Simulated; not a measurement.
# FeB: one change and its effect

System: FeB (Cmcm, 4 atoms in the cell).
Method of the first run: DFT PBE, scalar-relativistic, plane waves, PAW, spin-polarised.

The structure derives from a Materials Project entry. Text and figures count atoms from 1; the logs count them from 0 in places.

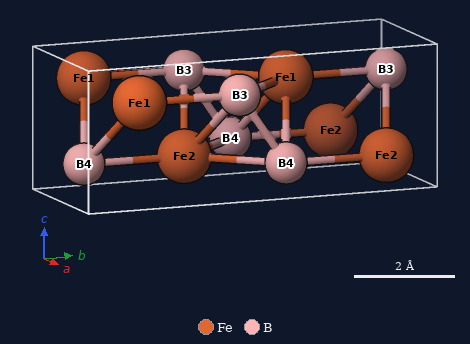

Figure 1. The structure (ball-and-stick view of the cell 2 times as large as that of the calculation, set on its symmetry axes, seen slightly off an axis; atoms are numbered from 1 in the order of the input). Near neighbours in the crystal (not all of them lie inside the picture): Fe has 7 B at 2.15 to 2.18 Å; B has 2 B at 1.78 Å and 7 Fe at 2.15 to 2.18 Å.

### Input file, the first run
```yaml
crystal:
  lattice:
    - [1.45245122, -3.79189529, 0.0]
    - [1.45245122, 3.79189529, 0.0]
    - [0.0, 0.0, 2.92077102]
  atoms:
    - { symbol: Fe, position: [0.85423014, 0.14576986, 0.75], spin: 4.0 }
    - { symbol: Fe, position: [0.14576986, 0.85423014, 0.25], spin: -4.0 }
    - { symbol: B, position: [0.56660974, 0.43339026, 0.75] }
    - { symbol: B, position: [0.43339026, 0.56660974, 0.25] }
basis:
  ecutwfc: 420
kpoints:
  mp_grid: { grid: [16, 16, 14] }
hamiltonian:
  xc: pbe
scf:
  occupations: { method: gaussian, width: 0.1 }
  lower_state_search: "off"
output:
  forces: true
  stress: true
  eigenvalues: true
  populations: true
magnetization:
  spin_polarized: true
```

Command:
```bash
dft run input.yaml --threads 1 --pin off --max-ram 2560MiB --backend cpu --events-out ev --progress --plain --runs-dir out
```

Hardware: 1 thread of Arm Neoverse V1, 24 GiB of memory available, shared host.

### Output, shortened to warnings, some set-up lines, iterations and results (the first run)
```
Basis set: ecut = 420 eV, 621 PW (Γ), exchange–correlation on 60×60×40 points (8 copies of the dense FFT grid, shifted against one another)
Symmetry: 4 space group operations
k-points: 584 of 3584 (time reversal used)
Initial density: superposition of atomic densities (chi_scale 0.1, normalization cell)
[...]
SCF iter   1: F=—  HF=-9273.944530 eV  |F-HF|=—  |Δ(HF+E_count)|=         —  Δρ=1.33e-1 (↑1.33e-1 ↓1.33e-1)  dr2=6.79e0  dr2_m=3.76e0  M=0.000 μB ∫|m|=5.250 μB  β_m=0.30  …
SCF iter   2: F=—  HF=-9272.973587 eV  |F-HF|=—  |Δ(HF+E_count)|=   9.71e-1  Δρ=1.19e-1 (↑1.19e-1 ↓1.19e-1)  dr2=9.94e-1  dr2_m=4.03e0  M=-0.000 μB ∫|m|=5.134 μB  β_m=0.30  …
SCF iter   3: F=—  HF=-9273.214956 eV  |F-HF|=—  |Δ(HF+E_count)|=   2.41e-1  Δρ=1.00e-1 (↑1.00e-1 ↓1.00e-1)  dr2=3.22e-1  dr2_m=2.91e0  M=0.000 μB ∫|m|=4.797 μB  β_m=0.50  …
SCF iter   4: F=—  HF=-9274.067010 eV  |F-HF|=—  |Δ(HF+E_count)|=   8.52e-1  Δρ=4.55e-2 (↑4.55e-2 ↓4.55e-2)  dr2=3.12e-1  dr2_m=5.04e-1  M=-0.000 μB ∫|m|=3.678 μB  β_m=0.62  …
SCF iter   5: F=—  HF=-9274.215922 eV  |F-HF|=—  |Δ(HF+E_count)|=   1.49e-1  Δρ=2.01e-2 (↑2.01e-2 ↓2.00e-2)  dr2=3.69e-1  dr2_m=3.16e-2  M=0.000 μB ∫|m|=2.887 μB  β_m=0.62  …
[... 5 lines ...]
SCF iter  11: F=—  HF=-9274.175478 eV  |F-HF|=—  |Δ(HF+E_count)|=   7.91e-6  Δρ=4.61e-5 (↑4.61e-5 ↓3.02e-5)  dr2=6.42e-7  dr2_m=2.65e-7  M=0.000 μB ∫|m|=2.617 μB  β_m=0.94  …
SCF iter  12: F=—  HF=-9274.175478 eV  |F-HF|=—  |Δ(HF+E_count)|=   6.59e-7  Δρ=2.22e-5 (↑2.18e-5 ↓2.22e-5)  dr2=4.42e-7  dr2_m=1.83e-8  M=-0.000 μB ∫|m|=2.616 μB  β_m=0.94  …
SCF iter  13: F=-9274.175478 eV  HF=-9274.175478 eV  |F-HF|=1.59e-8  |Δ(HF+E_count)|=   3.61e-8  Δρ=4.80e-6 (↑3.30e-6 ↓4.80e-6)  dr2=1.62e-8  dr2_m=4.79e-10  M=-0.000 μB …
SCF iter  14: F=-9274.175478 eV  HF=-9274.175478 eV  |F-HF|=5.93e-10  |Δ(HF+E_count)|=   1.41e-9  Δρ=9.88e-7 (↑9.88e-7 ↓8.39e-7)  dr2=7.40e-10  dr2_m=6.27e-11  M=0.000 μB …
SCF 1 converged in 14 iterations: F = -9274.175478 eV  dr2 = 7.40e-10
SCF converged after 14 iterations
an eigenvalue changed by more than its tolerance at an iteration that met the thresholds in force, so the SCF went on 1 time: the last check found none over its tolerance
Magnetization: 0.0000 μB (19.0000 up, 19.0000 down)
Absolute magnetization: 2.6172 μB (∫|ρ↑−ρ↓|, with the PAW one-centre terms)
Spin contamination: 1.0080 ħ² per cell (⟨S²⟩ above its minimum at these occupations)
Per-site moments (μB) at R_I (Å): [(1.1920834473444006, 0.8849774867854109), (-1.1920787472908585, 0.8849774867854109), (0.0009894629765648585, 0.7325156115775356), (-0.000989711823068221, 0.7325156115775356)]
Free energy (F): -9274.175478 eV
Harris-Foulkes:  -9274.175478 eV  (|F-HF|=5.93e-10)
Internal energy: -9274.158824 eV  (E = F + TS)
E sigma→0 (E₀):  -9274.167151 eV
Entropy (-TS):   -0.016654 eV (-4.164 meV/atom)
Fermi energy:    18.158692 eV
--- Per-component energies (eV) ---
  E_band       = -383.459589
  E_kinetic    = 807.836819
  E_local      = -4536.337081  (includes V_loc(G=0)·N_el)
  E_nonlocal   = 452.537992
  E_hartree    = 1936.795502
  E_xc         = -304.063697
  E_vxc        = -385.417116  (∫ρ·V_xc dr)
  E_paw        = -2885.403543  (= ΣΔE_a)
  E_vpaw       = -595.672916  (= ΣTr[D̂ρ^β])
  E_aug_tail   = 0.001499  (compensation charges beyond the density's cutoff)
  E_ewald      = -4745.526314
  E_smearing   = -0.016654  (= −TS)
  E_closure    = -0.000000  (closes the sum)
  Σ components = -9274.175478   (vs F -9274.175478, Δ=0.00e0)
--- Forces (eV/Å), atoms counted from 1 ---
  atom   1  Fe     0.00000000    -1.05633357     0.00000000
  atom   2  Fe     0.00000000     1.05633239     0.00000000
  atom   3  B      0.00000000    -0.45607744     0.00000000
  atom   4  B      0.00000000     0.45607432     0.00000000
  max |Σ_I F_I| component: 4.29e-6 eV/Å
--- Stress (GPa, compression-positive) ---
       -2.273789       0.000000       0.000000
        0.000000      -6.458126       0.000000
        0.000000       0.000000       2.490924
  P = ⅓ Tr σ = -2.0803 GPa (-20.803 kbar)
--- Löwdin populations: 4 sites ---
  site symbol       q [e]    m [muB]
     0     Fe     15.3656     1.2435
     1     Fe     15.3657    -1.2435
     2      B      3.5389     0.0032
     3      B      3.5389    -0.0032
  spilling = 0.005025 (of n_electrons = 38.000000)
```

The second run used a changed input.

### The two runs side by side

| quantity | the first run | the second run |
| --- | --- | --- |
| outcome | converged | converged |
| free energy per atom (eV) | −2318.5439 | −2318.5773 |
| energy per atom, smearing taken to zero (eV) | −2318.5418 | −2318.5756 |
| gap on the mesh (eV) | 0.00 | 0.00 |
| net moment of the cell (μB) | 0.00 | 3.04 |
| absolute moment of the cell (μB) | 2.62 | 3.36 |
| pressure (GPa) | −2.08 | 0.08 |
| largest force (eV/Å) | 1.056 | 0.321 |
| SCF iterations | 14 | 11 |
| irreducible k-points | 584 | 584 |
| plane waves at Γ | 621 | 621 |
| wall time (shared host) | 3.7 min | 85 s |

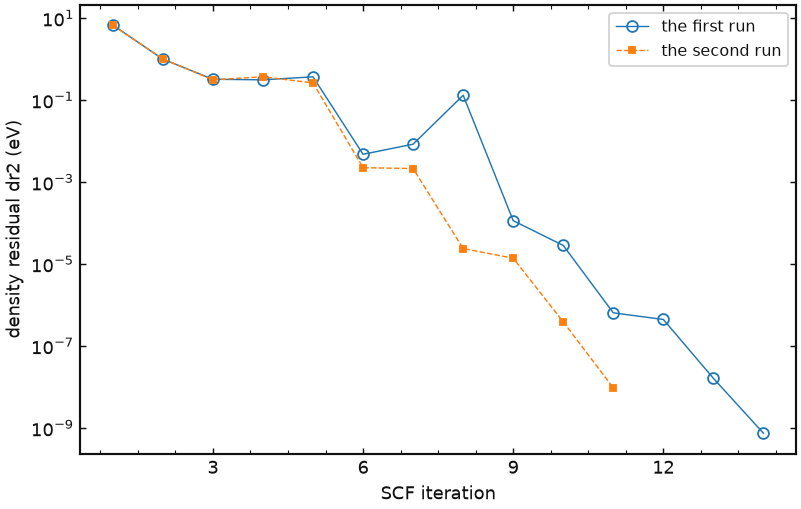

Figure 2. Convergence of the two runs: density residual dr2 against the SCF iteration. The first run takes 14 iterations in all, and the second run takes 11.

What was changed in the input?

The change (lines with − go, lines with + come):
```diff
-    - { symbol: Fe, position: [0.14576986, 0.85423014, 0.25], spin: -4.0 }
+    - { symbol: Fe, position: [0.14576986, 0.85423014, 0.25], spin: 4.0 }
```

With the same functional and potentials, the second run lies 33.4 meV per atom lower. The net moment of the cell goes from 0.00 to 3.04 μB. The pressure goes from −2.08 to 0.08 GPa. The largest force goes from 1.056 to 0.321 eV/Å. The SCF takes 11 iterations against 14. On the same kind of shared host the second run took about 0.39 times as long.

### Output, shortened to warnings, some set-up lines, iterations and results (the second run)
```
Basis set: ecut = 420 eV, 621 PW (Γ), exchange–correlation on 60×60×40 points (8 copies of the dense FFT grid, shifted against one another)
Symmetry: 8 space group operations
k-points: 584 of 3584
Initial density: superposition of atomic densities (chi_scale 0.1, normalization cell)
[...]
SCF iter   1: F=—  HF=-9274.216695 eV  |F-HF|=—  |Δ(HF+E_count)|=         —  Δρ=1.70e-1 (↑1.70e-1 ↓6.41e-2)  dr2=6.65e0  dr2_m=3.41e0  M=4.872 μB ∫|m|=5.334 μB  β_m=0.30  …
SCF iter   2: F=—  HF=-9273.290427 eV  |F-HF|=—  |Δ(HF+E_count)|=   9.26e-1  Δρ=1.26e-1 (↑1.26e-1 ↓1.01e-1)  dr2=1.01e0  dr2_m=3.69e0  M=4.680 μB ∫|m|=5.232 μB  β_m=0.30  …
SCF iter   3: F=—  HF=-9273.533119 eV  |F-HF|=—  |Δ(HF+E_count)|=   2.43e-1  Δρ=9.86e-2 (↑9.86e-2 ↓9.25e-2)  dr2=3.12e-1  dr2_m=2.65e0  M=4.344 μB ∫|m|=4.926 μB  β_m=0.51  …
SCF iter   4: F=—  HF=-9274.310328 eV  |F-HF|=—  |Δ(HF+E_count)|=   7.77e-1  Δρ=5.06e-2 (↑5.06e-2 ↓1.31e-2)  dr2=3.71e-1  dr2_m=2.79e-1  M=3.550 μB ∫|m|=4.028 μB  β_m=0.59  …
SCF iter   5: F=—  HF=-9274.339544 eV  |F-HF|=—  |Δ(HF+E_count)|=   2.92e-2  Δρ=2.26e-2 (↑8.52e-3 ↓2.26e-2)  dr2=2.62e-1  dr2_m=2.17e-2  M=3.057 μB ∫|m|=3.487 μB  β_m=0.60  …
SCF iter   6: F=—  HF=-9274.306462 eV  |F-HF|=—  |Δ(HF+E_count)|=   3.31e-2  Δρ=3.84e-3 (↑3.58e-3 ↓3.84e-3)  dr2=2.24e-3  dr2_m=3.43e-3  M=3.073 μB ∫|m|=3.436 μB  β_m=0.76  …
SCF iter   7: F=—  HF=-9274.309122 eV  |F-HF|=—  |Δ(HF+E_count)|=   2.66e-3  Δρ=2.40e-3 (↑2.40e-3 ↓1.06e-3)  dr2=2.13e-3  dr2_m=2.14e-4  M=3.051 μB ∫|m|=3.385 μB  β_m=0.88  …
SCF iter   8: F=—  HF=-9274.309067 eV  |F-HF|=—  |Δ(HF+E_count)|=   5.54e-5  Δρ=2.36e-4 (↑2.31e-4 ↓2.36e-4)  dr2=2.38e-5  dr2_m=5.59e-6  M=3.039 μB ∫|m|=3.365 μB  β_m=0.83  …
SCF iter   9: F=—  HF=-9274.309067 eV  |F-HF|=—  |Δ(HF+E_count)|=   8.55e-8  Δρ=1.12e-4 (↑1.11e-4 ↓1.12e-4)  dr2=1.38e-5  dr2_m=9.57e-8  M=3.038 μB ∫|m|=3.362 μB  β_m=0.91  …
SCF iter  10: F=—  HF=-9274.309066 eV  |F-HF|=—  |Δ(HF+E_count)|=   1.31e-6  Δρ=1.84e-5 (↑1.33e-5 ↓1.84e-5)  dr2=3.87e-7  dr2_m=7.51e-9  M=3.038 μB ∫|m|=3.363 μB  β_m=0.96  …
SCF iter  11: F=-9274.309066 eV  HF=-9274.309066 eV  |F-HF|=4.67e-9  |Δ(HF+E_count)|=   8.24e-8  Δρ=3.47e-6 (↑2.67e-6 ↓3.47e-6)  dr2=9.47e-9  dr2_m=4.77e-10  M=3.039 μB …
SCF 1 converged in 11 iterations: F = -9274.309066 eV  dr2 = 9.47e-9
SCF converged after 11 iterations
Magnetization: 3.0386 μB (20.5193 up, 17.4807 down)
Absolute magnetization: 3.3627 μB (∫|ρ↑−ρ↓|, with the PAW one-centre terms)
Spin contamination: 0.0469 ħ² per cell (⟨S²⟩ above its minimum at these occupations)
Per-site moments (μB) at R_I (Å): [(1.531604819537585, 0.8849774867854109), (1.5316048195375855, 0.8849774867854109), (-0.03654386773120914, 0.7325156115775356), (-0.03654386773120906, 0.7325156115775356)]
Free energy (F): -9274.309066 eV
Harris-Foulkes:  -9274.309066 eV  (|F-HF|=4.67e-9)
Internal energy: -9274.295488 eV  (E = F + TS)
E sigma→0 (E₀):  -9274.302277 eV
Entropy (-TS):   -0.013578 eV (-3.395 meV/atom)
Fermi energy:    18.412957 eV
--- Per-component energies (eV) ---
  E_band       = -384.313199
  E_kinetic    = 807.437572
  E_local      = -4535.734542  (includes V_loc(G=0)·N_el)
  E_nonlocal   = 453.264411
  E_hartree    = 1936.149122
  E_xc         = -304.025666
  E_vxc        = -385.360779  (∫ρ·V_xc dr)
  E_paw        = -2885.861572  (= ΣΔE_a)
  E_vpaw       = -596.218231  (= ΣTr[D̂ρ^β])
  E_aug_tail   = 0.001501  (compensation charges beyond the density's cutoff)
  E_ewald      = -4745.526314
  E_smearing   = -0.013578  (= −TS)
  E_closure    = -0.000000  (closes the sum)
  Σ components = -9274.309066   (vs F -9274.309066, Δ=0.00e0)
--- Forces (eV/Å), atoms counted from 1 ---
  atom   1  Fe     0.00000000    -0.32056380     0.00000000
  atom   2  Fe     0.00000000     0.32056380     0.00000000
  atom   3  B      0.00000000    -0.20190451     0.00000000
  atom   4  B      0.00000000     0.20190451     0.00000000
  max |Σ_I F_I| component: 0.00e0 eV/Å
--- Stress (GPa, compression-positive) ---
       -0.875854       0.000000       0.000000
        0.000000      -1.281089       0.000000
        0.000000       0.000000       2.404769
  P = ⅓ Tr σ = 0.0826 GPa (0.826 kbar)
--- Löwdin populations: 4 sites ---
  site symbol       q [e]    m [muB]
     0     Fe     15.3459     1.5967
     1     Fe     15.3459     1.5967
     2      B      3.5576    -0.0664
     3      B      3.5576    -0.0664
  spilling = 0.005078 (of n_electrons = 38.000000)
```
